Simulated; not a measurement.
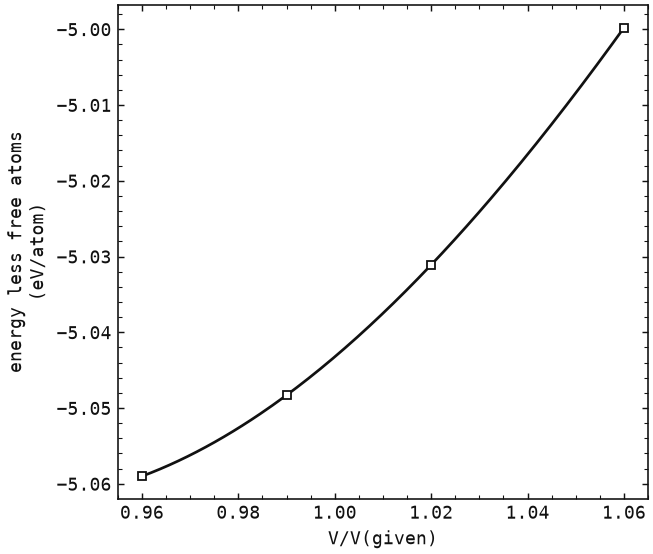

The plot gives the computed energy less free atoms against V/V(given).

Method: periodic Kohn-Sham DFT of a crystal at fixed atoms, scaled to the stated factor times the given cell; pressure positive in compression, energy less spherical unpolarised free atoms. Level: PBEsol.

Question: For which of these solids was it computed?
A. AlN, P6_3mc (No. 186), 10.4 Å³/atom
B. La₃In, Pm-3m (No. 221), 32.9 Å³/atom
C. LiIn, Fd-3m (No. 227), 19.5 Å³/atom
D. RbScS₂, R-3m (No. 166), 24.0 Å³/atom

Answer: B, La₃In: energy less free atoms from −5.0590 eV/atom to −4.9998 eV/atom. The others give: LiIn, energy less free atoms from −2.7666 eV/atom to −2.7582 eV/atom, V0 19.47 Å³/atom, B0 38.5 GPa; AlN, energy less free atoms from −7.8252 eV/atom to −7.7973 eV/atom, V0 10.45 Å³/atom, B0 201 GPa; RbScS₂, energy less free atoms from −5.4312 eV/atom to −5.4162 eV/atom.

For AlN, limits of the calculation: shape and atomic fractions are frozen while scaling, which makes layered, chain and framework solids too stiff.

For La₃In, limits of the calculation: no spin-orbit coupling on heavy atoms; the volumes run don't bracket the minimum of the energy, so any equilibrium value is extrapolated.

For RbScS₂, limits of the calculation: shape and atomic fractions are frozen while scaling, which makes layered, chain and framework solids too stiff.

Run times: 18 timed runs behind this (inputs of 4 atoms) needed 19 to 86 s of wall time each (median 46 s), on one thread of various Arm Neoverse and Intel Xeon processors. Launch command: `dft run input.yaml --threads 1 --pin off --max-ram 4096MiB --backend cpu --events-out ev --progress --plain --runs-dir out`. The hosts were shared, so the times are rough. The program was a development build.
